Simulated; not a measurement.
Given this structure:

```
Al Ga P
1.0
     3.71947    0.00000    0.00000
     0.00000    3.71947    0.00000
     0.00000    0.00000    5.25266
Al Ga P
1 1 2
Direct
  0.50000 0.50000 0.50000
  0.00000 0.00000 0.00000
  0.00000 0.50000 0.24938
  0.50000 0.00000 0.75062
```

Q: Work out the structure from the coordinates.

A: The material is AlGaP2. The atoms follow space group P-4m2 (No. 115); the Bravais lattice is primitive tetragonal. Cell content 1 Al, 1 Ga, 2 P; Z = 1. Around each Al lie four P in a tetrahedral arrangement at 2.28 Å. Each Ga atom is coordinated by four P in a tetrahedral arrangement at 2.27 Å. P is coordinated by two Al and two Ga in a tetrahedral arrangement (2.28 Å to Al, 2.27 Å to Ga). The bonds build a three-dimensional framework.

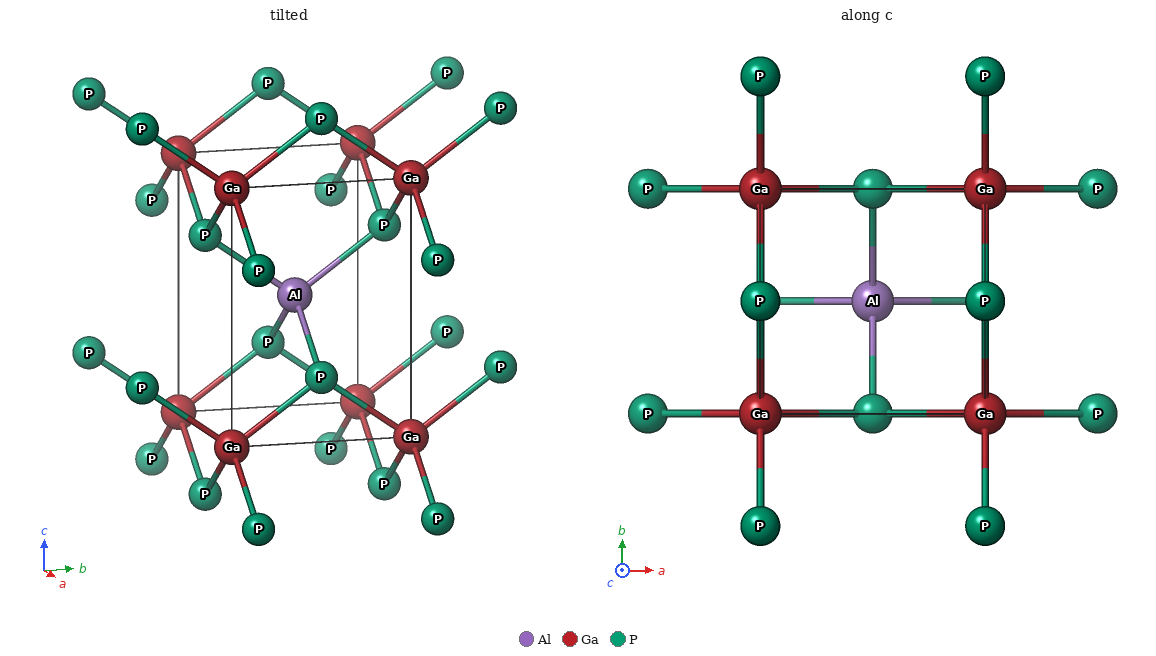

Crystal structure, ball-and-stick style, seen slightly off an axis and along the c axis. The lines enclose the conventional unit cell; boundary atoms appear with their images. Some neighbours outside the box are added.

The initial geometry was a structure listed in the Materials Project. It was relaxed with DFT PBEsol, scalar-relativistic, plane waves, PAW under a constraint or pressure on the cell, so some stress remains.

At this level of theory the cell isn't at rest (compressed, at 12 GPa), so its distances can differ from those at equilibrium, the more so the softer the solid.

Run time: the run behind this (4 atoms in its input) took 29 s of wall time on one thread of Arm Neoverse V2, with a peak memory of 0.46 GiB. Launch command: `dft run input.yaml --threads 1 --pin off --max-ram 2560MiB --backend cpu --events-out ev --progress --plain --runs-dir out`. The host was shared, and the program was a development build.
